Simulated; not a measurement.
# Run report: Hf8HO16 (charge +1), geometry relaxation (part 1 of 3)

Hf8HO16 (defect cell, 25 atoms in the cell, total charge +1), computed with DFT PBE, scalar-relativistic, plane waves, PAW, no spin polarisation.

The structure derives from a Materials Project entry. It belongs to a series of runs on one base structure; here: H_i, charge +1, atoms relaxed at the host's cell.

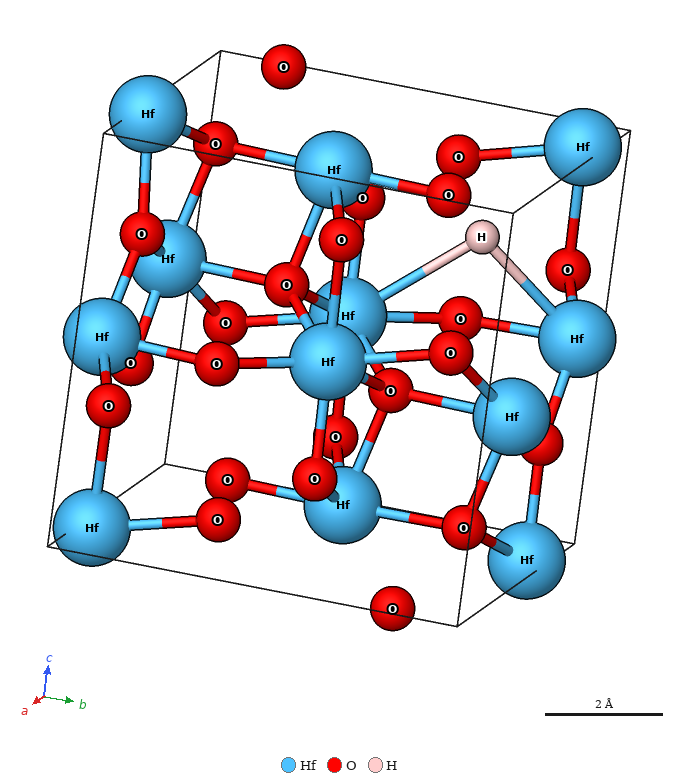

**Figure 1.** The input geometry (ball-and-stick view of the cell of the calculation, seen slightly off an axis).

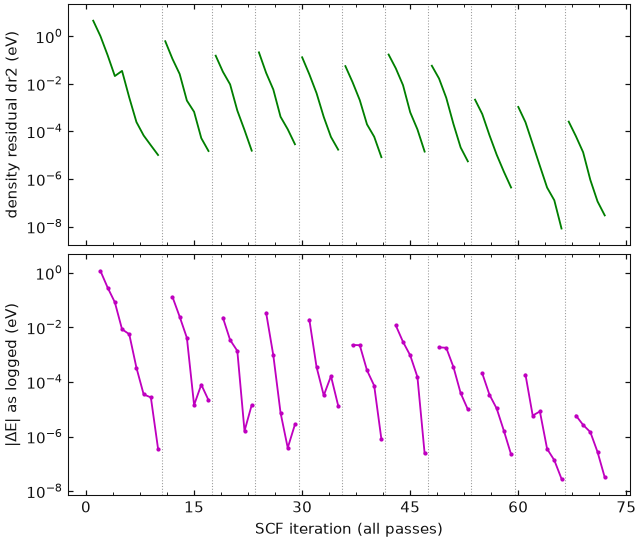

**Figure 2.** Convergence of the self-consistent field: density residual dr2 and size of the energy change against the SCF iteration. The dotted lines part the SCF passes of the relaxation: geometry steps, rejected trials and re-solves on a re-selected basis. The 11 passes take 6 to 10 iterations each, 72 in all.

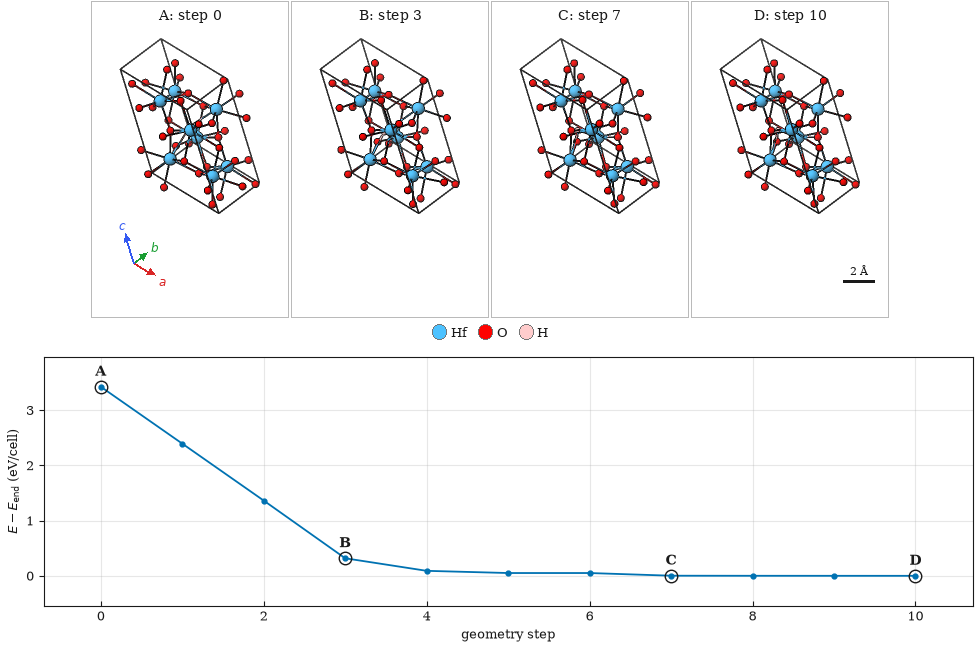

**Figure 3.** Frames of the relaxation (ball-and-stick view of the cell of the calculation (origin shifted), with bonded neighbours outside it, seen at an oblique angle) above the curves, on which the letters mark them (the first geometry is step 0 here and step 1 in the log).

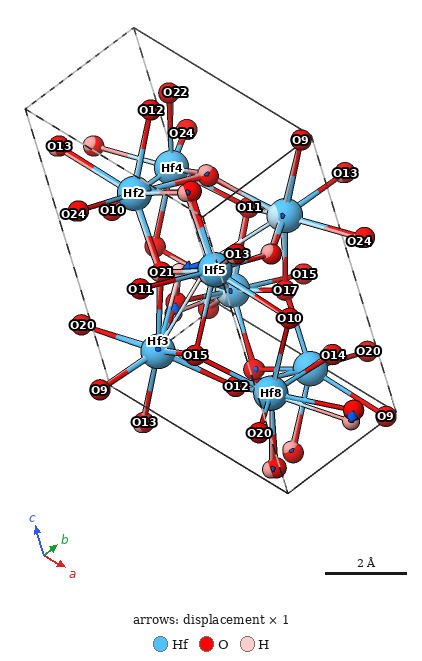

**Figure 4.** Start (faint) and end (solid) with the displacements as blue arrows, at true length (ball-and-stick view of the cell of the calculation (origin shifted), with bonded neighbours outside it, seen at an oblique angle). Over 10 geometry steps the energy falls by 3.425 eV per cell of the calculation. Largest force component: 2.4 eV/Å at the start, 0.0063 eV/Å at the end. H25 moves most: 0.85 Å. Largest moves by element: H 0.85 Å, O 0.34 Å, Hf 0.11 Å. The cell stays as it was. Among the contacts that change: Hf7–H25 2.089 → 3.010 Å, O23–H25 1.880 → 0.991 Å, Hf3–H25 2.704 → 2.346 Å, Hf1–H25 2.537 → 2.658 Å. New near contacts form: O23–H25 (1.88 → 0.99 Å). Near contacts open: Hf7–H25 (2.09 → 3.01 Å). Among the angles that change: Hf1–H25–Hf3 98.8° → 111.4°, Hf1–O14–Hf8 102.6° → 107.0°, Hf2–O16–Hf6 106.5° → 102.7°. (Atoms are counted from 1 in the order of the input.)

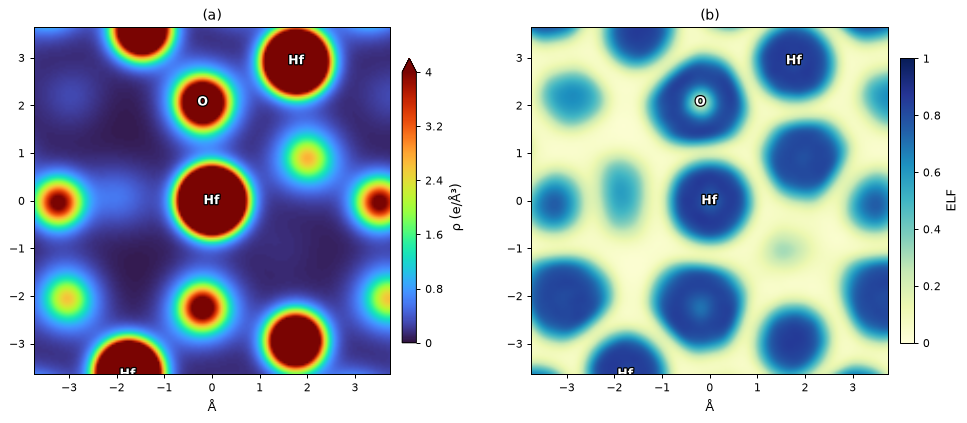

**Figure 5.** (a) valence electron density; (b) ELF on the (010) plane of the calculation cell. Hf–O (2.07 Å): ρ is about 0.78 e/Å³ halfway; the ELF peaks at about 0.85 in the valence shell of O, 0.6 Å from its nucleus, and drops to about 0.20 between the two atoms. Hf–O (2.16 Å): ρ is about 0.63 e/Å³ halfway; the ELF peaks at about 0.85 in the valence shell of O, 0.6 Å from its nucleus, and drops to about 0.15 between the two atoms. Away from the nuclei the density in this plane falls to 0.05 e/Å³ at its lowest. The strong features right at Hf lie inside the PAW spheres (semicore, d or f shells) and say nothing about bonding. The fields are those of the smooth PAW valence density.

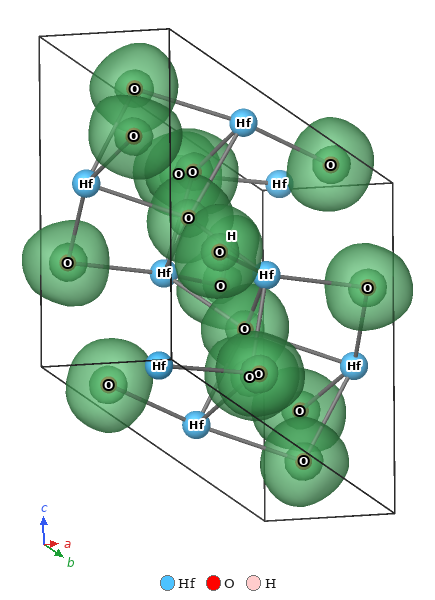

**Figure 6.** Isosurface of the electron localisation function at 0.7 (green), seen at an oblique angle. Only the valence region is drawn (cores and ρ < 0.01 e/Å³ removed). Sticks mark near contacts. The outline is the calculation cell. Values along some short contacts: O–H (0.99 Å): the ELF climbs to about 0.95 towards the hydrogen, as it does in any bond to H; a covalent bond by its length. Hf–O (2.05 Å): the ELF peaks at about 0.85 in the valence shell of O, 0.6 Å from its nucleus, and drops to about 0.20 between the two atoms.

These pictures come from the run below.

**The input**
```yaml
crystal:
  lattice:
    - [-4.2678164926, 0.0, -5.2715617563]
    - [5.1609167906, 5.2121152801, -0.0053389574]
    - [5.1609167906, -5.2121152801, -0.0053389574]
  atoms:
    - { symbol: Hf, position: [0.2960550166, 0.0150973975, 0.5584535755] }
    - { symbol: Hf, position: [0.2910410205, 0.5098745682, 0.057206783] }
    - { symbol: Hf, position: [0.2078519973, 0.4404269768, 0.4856840113] }
    - { symbol: Hf, position: [0.2108498505, 0.9449350414, 0.9914306124] }
    - { symbol: Hf, position: [0.7098151186, 0.4854822199, 0.9473449306] }
    - { symbol: Hf, position: [0.7131205076, 0.9897051209, 0.4482964648] }
    - { symbol: Hf, position: [0.7845246222, 0.0451994256, 0.0119344745] }
    - { symbol: Hf, position: [0.7917166455, 0.5546943783, 0.5137124375] }
    - { symbol: O, position: [0.0255239912, 0.1061189538, 0.3667167568] }
    - { symbol: O, position: [0.0252455371, 0.6064771209, 0.864964593] }
    - { symbol: O, position: [0.4783982969, 0.1386743113, 0.8970336101] }
    - { symbol: O, position: [0.4791174964, 0.6349857142, 0.3964894696] }
    - { symbol: O, position: [0.9783916014, 0.3922263662, 0.1368035875] }
    - { symbol: O, position: [0.979853512, 0.8915954496, 0.6371352829] }
    - { symbol: O, position: [0.523843909, 0.3642075973, 0.6088016245] }
    - { symbol: O, position: [0.5232959031, 0.8642703428, 0.1179887615] }
    - { symbol: O, position: [0.666433483, 0.0408741847, 0.6977669317] }
    - { symbol: O, position: [0.6531956676, 0.5263542043, 0.1964378476] }
    - { symbol: O, position: [0.8486482885, 0.8025517749, 0.9753169791] }
    - { symbol: O, position: [0.8478142386, 0.3055943167, 0.4711104481] }
    - { symbol: O, position: [0.3453169612, 0.4717168533, 0.8041757059] }
    - { symbol: O, position: [0.3487995979, 0.9756036645, 0.3082388755] }
    - { symbol: O, position: [0.1540034064, 0.6954038009, 0.5167024287] }
    - { symbol: O, position: [0.1542066456, 0.1939177731, 0.0289611903] }
    - { symbol: H, position: [0.4349033388, 0.7918583141, 0.7889902813] }
  host:
    lattice:
      - [5.1609167906, 0.0, -0.0053389574]
      - [0.0, 5.2121152801, 0.0]
      - [-0.893100298, 0.0, 5.2769007137]
    atoms:
      - { symbol: Hf, position: [0.2757342958, 0.4570632201, 0.7083729883] }
      - { symbol: Hf, position: [0.7242657042, 0.9570632201, 0.7916270117] }
      - { symbol: Hf, position: [0.7242657042, 0.5429367799, 0.2916270117] }
      - { symbol: Hf, position: [0.2757342958, 0.0429367799, 0.2083729883] }
      - { symbol: O, position: [0.4491832205, 0.7427866293, 0.9766468669] }
      - { symbol: O, position: [0.5508167795, 0.2427866293, 0.5233531331] }
      - { symbol: O, position: [0.5508167795, 0.2572133707, 0.0233531331] }
      - { symbol: O, position: [0.4491832205, 0.7572133707, 0.4766468669] }
      - { symbol: O, position: [0.0671205966, 0.3286479047, 0.3484179339] }
      - { symbol: O, position: [0.9328794034, 0.8286479047, 0.1515820661] }
      - { symbol: O, position: [0.9328794034, 0.6713520953, 0.6515820661] }
      - { symbol: O, position: [0.0671205966, 0.1713520953, 0.8484179339] }
total_charge: 1
basis:
  ecutwfc: 420
  xc_grid: 2
kpoints:
  mp_grid: { grid: [2, 2, 2], shift: [0.5, 0.5, 0.5] }
hamiltonian:
  xc: pbe
scf:
  occupations: { method: gaussian, width: 0.02 }
output:
  forces: true
  stress: false
  eigenvalues: true
  charged_corrections:
    defect_position: [0.45833333, 0.8125, 0.8125]
    epsilon: [[21.7109, 0.0, 1.5798], [0.0, 19.8712, 0.0], [1.5798, 0.0, 16.4012]]
  write_density: true
  write_potential: true
  elf: true
  volumetric_format: npy
relax:
  adjacent_minimum: "off"
  f_tol: 0.03
  max_steps: 40
```

Launched with:
```bash
dft run input.yaml --threads 8 --pin off --max-ram 16384MiB --backend cpu --events-out ev --progress --plain --runs-dir out
```

**The program's output**
```
Engine: dft, aarch64-unknown-linux-gnu
Pseudopotentials: kind: paw
Pseudopotential: Hf, paw, valence charge 26, recommended cutoff 420 eV (normal), Hf.paw
Pseudopotential: O, paw, valence charge 6, recommended cutoff 420 eV (normal), O.paw
Pseudopotential: H, paw, valence charge 1, recommended cutoff 420 eV (normal), H.paw
Functional definition: PBE
  parameter kappa = 0.804
  parameter beta = 0.06672455060314922
  exchange = pbe_x(kappa = kappa, mu = beta*pi^2/3)
  correlation = pbe_c(beta = beta)
Crystal: 25 atoms, lattice volume = 283.840 Å³
Basis set: ecut = 420 eV, 5549 PW (Γ), exchange–correlation on 96×100×100 points (8 copies of the dense FFT grid, shifted against one another)
Bands: 183, of which v1, the nominal top of the filled ones, is band 152 counted from 1 (151 counted from 0)
Symmetry: 1 space group operations
Space group: P1 (ITA 1), of the structure as read, at distance tolerance 6.6e-5 Å
k-points: 4 of 8 (time reversal used)
Non-local potential: Hf, projectors of the file, l = 0: 3, l = 1: 2, l = 2: 2, l = 3: 3
Non-local potential: O, projectors of the file, l = 0: 2, l = 1: 2, l = 2: 1
Non-local potential: H, projectors of the file, l = 0: 2, l = 1: 1
PAW form: soft (Blöchl's): semilocal exchange-correlation on the pseudo side does not see the compensation charge
PAW one-centre angular grid: Hf, 590 points (default); XC on 64 Gauss nodes
PAW one-centre angular grid: O, 110 points (default); XC on 64 Gauss nodes
PAW one-centre angular grid: H, 110 points (default); XC on 64 Gauss nodes
Initial density: superposition of atomic densities (neutral atoms scaled as one to the charged cell's electrons: chi_scale 0, normalization atom), corrected by the library's trained network
Initial wavefunctions: pseudopotential atomic-orbital guess
Functional: x = pbe(κ = 0.804, μ = 0.2195149727645171), c = pbe(β = 0.06672455060314922)
SCF iter   1: F=—  HF=-134922.790968 eV  |F-HF|=—  |Δ(HF+E_count)|=         —  Δρ=2.98e-2  dr2=4.53e0  ethr=1.77e-3  ⟨swp⟩=6.0  Hψ=2183  notcnv=0  defer=86
preconditioner: auto → Resta (q_TF=auto, 2.760 Å⁻¹)  ε∞=5.2  [insulator: Δε(μ)=2.189 eV  Ē_g=18.148 eV  σ=0.020 eV  W_gap=1.00  n_scr=104 (ndim 8)  ℏωp=37.4 eV  f_vac=0.068  D(μ)=0.00/eV (n_scr^D=0)  ε∞_Penn≈5.2]
SCF iter   2: F=—  HF=-134921.622166 eV  |F-HF|=—  |Δ(HF+E_count)|=    1.17e0  Δρ=1.39e-2  dr2=1.02e0  ethr=1.49e-3  ⟨swp⟩=3.0  Hψ=868  notcnv=0  defer=104
SCF iter   3: F=—  HF=-134921.334473 eV  |F-HF|=—  |Δ(HF+E_count)|=   2.88e-1  Δρ=7.10e-3  dr2=1.60e-1  ethr=3.37e-4  ⟨swp⟩=3.0  Hψ=1092  notcnv=0  defer=104
SCF iter   4: F=—  HF=-134921.251203 eV  |F-HF|=—  |Δ(HF+E_count)|=   8.33e-2  Δρ=3.10e-3  dr2=2.13e-2  ethr=5.25e-5  ⟨swp⟩=2.0  Hψ=1471  notcnv=0  defer=104
SCF iter   5: F=—  HF=-134921.259744 eV  |F-HF|=—  |Δ(HF+E_count)|=   8.54e-3  Δρ=3.52e-3  dr2=3.51e-2  ethr=7.00e-6  ⟨swp⟩=2.0  Hψ=1256  notcnv=0  defer=104
SCF iter   6: F=—  HF=-134921.254100 eV  |F-HF|=—  |Δ(HF+E_count)|=   5.64e-3  Δρ=9.37e-4  dr2=2.67e-3  ethr=7.00e-6  ⟨swp⟩=2.0  Hψ=1128  notcnv=0  defer=104
SCF iter   7: F=—  HF=-134921.253770 eV  |F-HF|=—  |Δ(HF+E_count)|=   3.31e-4  Δρ=2.80e-4  dr2=2.47e-4  ethr=8.77e-7  ⟨swp⟩=2.0  Hψ=1112  notcnv=0  defer=104
SCF iter   8: F=—  HF=-134921.253805 eV  |F-HF|=—  |Δ(HF+E_count)|=   3.51e-5  Δρ=1.54e-4  dr2=6.74e-5  ethr=8.13e-8  ⟨swp⟩=2.0  Hψ=1236  notcnv=0  defer=104
SCF iter   9: F=—  HF=-134921.253832 eV  |F-HF|=—  |Δ(HF+E_count)|=   2.72e-5  Δρ=9.29e-5  dr2=2.60e-5  ethr=7.40e-9  ⟨swp⟩=17.5  Hψ=7795  notcnv=0
SCF iter  10: F=-134921.253824 eV  HF=-134921.253832 eV  |F-HF|=8.16e-6  |Δ(HF+E_count)|=   3.56e-7  Δρ=6.26e-5  dr2=1.02e-5  ethr=7.40e-9  ⟨swp⟩=12.0  Hψ=7252  notcnv=0
SCF 1 converged in 10 iterations: F = -134921.253824 eV  dr2 = 1.02e-5
  greatest PAW one-centre occupation: 0.999 electrons in one spin orbital (limit 2), on the Hf atom at site 2 (counted from 0), in its partial waves of l = 0
relax step   1: F+E_penalty+E_count = -134921.25382403 eV  Δ(F+E_penalty+E_count) = +0.000e0 eV  max|allowed force component| = 2.449e0 eV/Å  Δτ_max = 0.0000 Å  (10 SCF iters, dr2 threshold 2.25e-5 eV, accepted)
Initial density: handed on by an earlier stage of this run
Initial wavefunctions: those handed on with the density
iter 1 solved again at ethr=2.06e-4 eV; its pass at ethr=3.10e-3 eV (dr2=6.26e-1 eV) is discarded
SCF iter   1: F=—  HF=-134922.443980 eV  |F-HF|=—  |Δ(HF+E_count)|=         —  Δρ=1.43e-2  dr2=6.20e-1  ethr=2.06e-4  ⟨swp⟩=1.0  Hψ=2156  notcnv=0  defer=103
preconditioner: auto → Resta (q_TF=auto, 2.760 Å⁻¹)  ε∞=5.4  [insulator: Δε(μ)=2.501 eV  Ē_g=17.906 eV  σ=0.020 eV  W_gap=1.00  n_scr=104 (ndim 8)  ℏωp=37.4 eV  f_vac=0.075  D(μ)=0.00/eV (n_scr^D=0)  ε∞_Penn≈5.4]
SCF iter   2: F=—  HF=-134922.312812 eV  |F-HF|=—  |Δ(HF+E_count)|=   1.31e-1  Δρ=6.63e-3  dr2=1.12e-1  ethr=2.04e-4  ⟨swp⟩=2.5  Hψ=1223  notcnv=0  defer=103
SCF iter   3: F=—  HF=-134922.288252 eV  |F-HF|=—  |Δ(HF+E_count)|=   2.46e-2  Δρ=2.91e-3  dr2=2.59e-2  ethr=3.69e-5  ⟨swp⟩=3.0  Hψ=1256  notcnv=0  defer=104
SCF iter   4: F=—  HF=-134922.284109 eV  |F-HF|=—  |Δ(HF+E_count)|=   4.14e-3  Δρ=9.90e-4  dr2=1.98e-3  ethr=8.51e-6  ⟨swp⟩=2.2  Hψ=1184  notcnv=0  defer=103
SCF iter   5: F=—  HF=-134922.284123 eV  |F-HF|=—  |Δ(HF+E_count)|=   1.43e-5  Δρ=4.97e-4  dr2=6.67e-4  ethr=6.53e-7  ⟨swp⟩=2.0  Hψ=1221  notcnv=0  defer=103
SCF iter   6: F=—  HF=-134922.284043 eV  |F-HF|=—  |Δ(HF+E_count)|=   7.99e-5  Δρ=1.41e-4  dr2=5.20e-5  ethr=3.29e-8  ⟨swp⟩=15.8  Hψ=7066  notcnv=0
SCF iter   7: F=-134922.284053 eV  HF=-134922.284065 eV  |F-HF|=1.18e-5  |Δ(HF+E_count)|=   2.16e-5  Δρ=8.07e-5  dr2=1.50e-5  ethr=1.71e-8  ⟨swp⟩=12.0  Hψ=7389  notcnv=0
SCF 2 converged in 7 iterations: F = -134922.284053 eV  dr2 = 1.50e-5
[... from here on the iterations of each SCF are left out, up to the last one ...]
relax step   2: F+E_penalty+E_count = -134922.28405295 eV  Δ(F+E_penalty+E_count) = -1.030e0 eV  max|allowed force component| = 2.228e0 eV/Å  Δτ_max = 0.1949 Å  (7 SCF iters, dr2 threshold 1.00e-4 eV, accepted)
preconditioner: auto → Resta (q_TF=auto, 2.760 Å⁻¹)  ε∞=5.3  [insulator: Δε(μ)=3.699 eV  Ē_g=17.950 eV  σ=0.020 eV  W_gap=1.00  n_scr=104 (ndim 8)  ℏωp=37.4 eV  f_vac=0.076  D(μ)=0.00/eV (n_scr^D=0)  ε∞_Penn≈5.3]
SCF 3 converged in 6 iterations: F = -134923.315859 eV  dr2 = 1.55e-5
relax step   3: F+E_penalty+E_count = -134923.31585896 eV  Δ(F+E_penalty+E_count) = -1.032e0 eV  max|allowed force component| = 3.294e0 eV/Å  Δτ_max = 0.1966 Å  (6 SCF iters, dr2 threshold 1.00e-4 eV, accepted)
preconditioner: auto → Resta (q_TF=auto, 2.760 Å⁻¹)  ε∞=5.3  [insulator: Δε(μ)=4.176 eV  Ē_g=18.034 eV  σ=0.020 eV  W_gap=1.00  n_scr=104 (ndim 8)  ℏωp=37.4 eV  f_vac=0.080  D(μ)=0.00/eV (n_scr^D=0)  ε∞_Penn≈5.3]
SCF 4 converged in 6 iterations: F = -134924.360795 eV  dr2 = 2.89e-5
relax step   4: F+E_penalty+E_count = -134924.36079530 eV  Δ(F+E_penalty+E_count) = -1.045e0 eV  max|allowed force component| = 1.276e0 eV/Å  Δτ_max = 0.1955 Å  (6 SCF iters, dr2 threshold 1.00e-4 eV, accepted)
preconditioner: auto → Resta (q_TF=auto, 2.760 Å⁻¹)  ε∞=5.3  [insulator: Δε(μ)=4.249 eV  Ē_g=18.046 eV  σ=0.020 eV  W_gap=1.00  n_scr=104 (ndim 8)  ℏωp=37.4 eV  f_vac=0.082  D(μ)=0.00/eV (n_scr^D=0)  ε∞_Penn≈5.3]
SCF 5 converged in 6 iterations: F = -134924.588080 eV  dr2 = 1.71e-5
relax step   5: F+E_penalty+E_count = -134924.58808009 eV  Δ(F+E_penalty+E_count) = -2.273e-1 eV  max|allowed force component| = 5.478e-1 eV/Å  Δτ_max = 0.1978 Å  (6 SCF iters, dr2 threshold 1.00e-4 eV, accepted)
preconditioner: auto → Resta (q_TF=auto, 2.760 Å⁻¹)  ε∞=5.3  [insulator: Δε(μ)=4.276 eV  Ē_g=18.038 eV  σ=0.020 eV  W_gap=1.00  n_scr=104 (ndim 8)  ℏωp=37.4 eV  f_vac=0.082  D(μ)=0.00/eV (n_scr^D=0)  ε∞_Penn≈5.3]
SCF 6 converged in 6 iterations: F = -134924.627872 eV  dr2 = 8.24e-6
relax step   6: F+E_penalty+E_count = -134924.62787236 eV  Δ(F+E_penalty+E_count) = -3.979e-2 eV  max|allowed force component| = 1.057e0 eV/Å  Δτ_max = 0.1913 Å  (6 SCF iters, dr2 threshold 4.50e-5 eV, accepted)
preconditioner: auto → Resta (q_TF=auto, 2.760 Å⁻¹)  ε∞=5.3  [insulator: Δε(μ)=4.332 eV  Ē_g=18.036 eV  σ=0.020 eV  W_gap=1.00  n_scr=104 (ndim 8)  ℏωp=37.4 eV  f_vac=0.082  D(μ)=0.00/eV (n_scr^D=0)  ε∞_Penn≈5.3]
SCF 7 converged in 6 iterations: F = -134924.628006 eV  dr2 = 1.42e-5
relax step   7: F+E_penalty+E_count = -134924.62800602 eV  Δ(F+E_penalty+E_count) = -1.337e-4 eV  max|allowed force component| = 3.170e-1 eV/Å  Δτ_max = 0.2000 Å  (6 SCF iters, dr2 threshold 1.00e-4 eV, accepted)
preconditioner: auto → Resta (q_TF=auto, 2.760 Å⁻¹)  ε∞=5.3  [insulator: Δε(μ)=4.305 eV  Ē_g=18.052 eV  σ=0.020 eV  W_gap=1.00  n_scr=104 (ndim 8)  ℏωp=37.4 eV  f_vac=0.081  D(μ)=0.00/eV (n_scr^D=0)  ε∞_Penn≈5.3]
SCF 8 converged in 6 iterations: F = -134924.676423 eV  dr2 = 5.51e-6
```

Run time: the PBE relaxation behind this (25 atoms in its input) took 70 s (wall time) on 8 threads of Arm Neoverse V2, with a peak memory of 1.3 GiB. The machine was shared with other jobs. The program was a development build.
